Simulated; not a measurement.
System: ZnO, space group P6_3mc (No. 186).

The given structure:
```xyz
4
Lattice="3.2493 0.0000 0.0000 -1.6247 2.8140 0.0000 0.0000 0.0000 5.2057" Properties=species:S:1:pos:R:3 pbc="T T T"
Zn    1.6247    0.9380    0.0000
Zn    0.0000    1.8760    2.6029
O     0.0000    1.8760    4.5759
O     1.6247    0.9380    1.9730
```

How it was computed, with an electronic-structure code: plane-wave DFT, no spin polarisation; energies at scaled volumes of the given cell, shape and fractions fixed, counted from the fit's minimum, third-order Birch-Murnaghan fit. Level: r2SCAN.

```csv
setting,value
k mesh,9×9×5
occupations,Fermi–Dirac
smearing width,0.05 eV
potentials,built-in PAW
wave cutoff,500 eV
density cutoff,2000 eV
```

Describe the result: the energy and pressure against volume. The volume takes the values 11.19, 11.42, 11.66, 11.90, 12.14, 12.38, 12.61 Å³/atom.

A third-order Birch–Murnaghan fit gives V0 = 11.81 Å³/atom, B0 = 150 GPa and B′ = 4.4. The energy is 17.03 meV/atom at volume 11.19 Å³/atom and 22.75 meV/atom at 12.61 Å³/atom; the lowest computed point is at volume 11.90 Å³/atom (0.31 meV/atom). The pressure falls from 9.18 GPa at volume 11.19 Å³/atom to −8.55 GPa at 12.61 Å³/atom, and changes sign near 11.81 Å³/atom.

| volume (Å³/atom) | energy (meV/atom) | pressure (GPa) |
| --- | --- | --- |
| 11.19 | 17.03 | 9.18 |
| 11.42 | 6.27 | 5.37 |
| 11.66 | 0.90 | 1.95 |
| 11.90 | 0.31 | −1.12 |
| 12.14 | 4.05 | −3.87 |
| 12.38 | 11.67 | −6.34 |
| 12.61 | 22.75 | −8.55 |

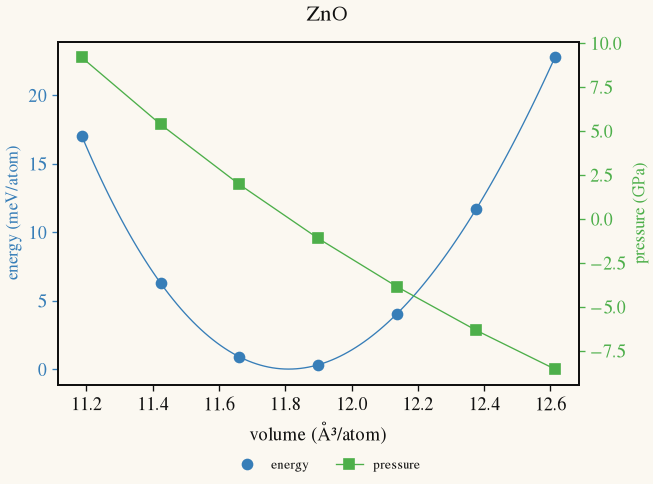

Limits of the calculation: the atomic fractions, and in a volume scan the shape, are frozen while scaling, which makes layered, chain and framework solids too stiff.

Time and hardware: a run of the r2SCAN equation of state behind this (4 atoms in its input) took 56 s of wall time on one thread of Intel Xeon at 2.3 GHz. The host was shared, so the time is rough. The program was a development build.
